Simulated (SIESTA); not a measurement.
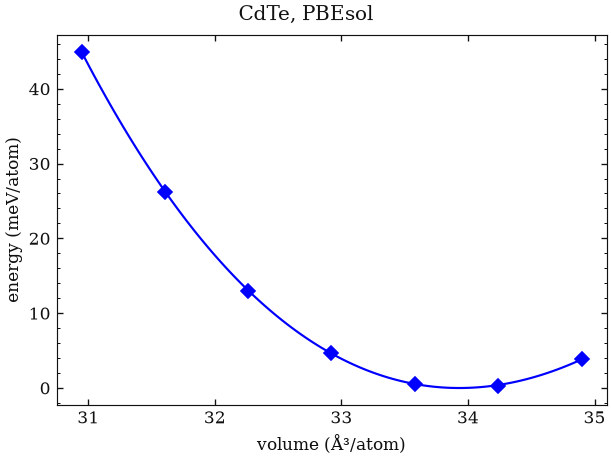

The figure shows the energy against volume for CdTe, space group F-43m (No. 216).

The given structure:
```xyz
2
Lattice="0.0000 3.2050 3.2050 3.2050 0.0000 3.2050 3.2050 3.2050 0.0000" Properties=species:S:1:pos:R:3 pbc="T T T"
Te    4.8075    4.8075    4.8075
Cd    0.0000    0.0000    0.0000
```

Calculation (SIESTA 5.4.2): DFT in numerical atomic orbitals with pseudopotentials, no spin polarisation; energies at scaled volumes of the given cell, shape and fractions fixed, counted from the fit's minimum, third-order Birch-Murnaghan fit. Level: PBEsol.

- k mesh: 7×7×7
- occupations: Fermi–Dirac
- smearing width: 0.05 eV
- potentials: PseudoDojo 0.4 standard, converted to PSML, two zetas on semicore shells
- program settings: basis DZP, mesh cutoff 800 Ry

> What equilibrium volume and bulk modulus follow from the curve?

A third-order Birch–Murnaghan fit gives V0 = 33.93 Å³/atom, B0 = 46.7 GPa and B′ = 4.3.

Caveats: mulliken charges mean little with such far-reaching orbitals.

Timing: the PBEsol equation of state behind this (2 atoms in its input) took 3.2 min (wall time) on one thread of Intel Xeon Platinum 8488C (Sapphire Rapids). The host was shared, so the time is rough.
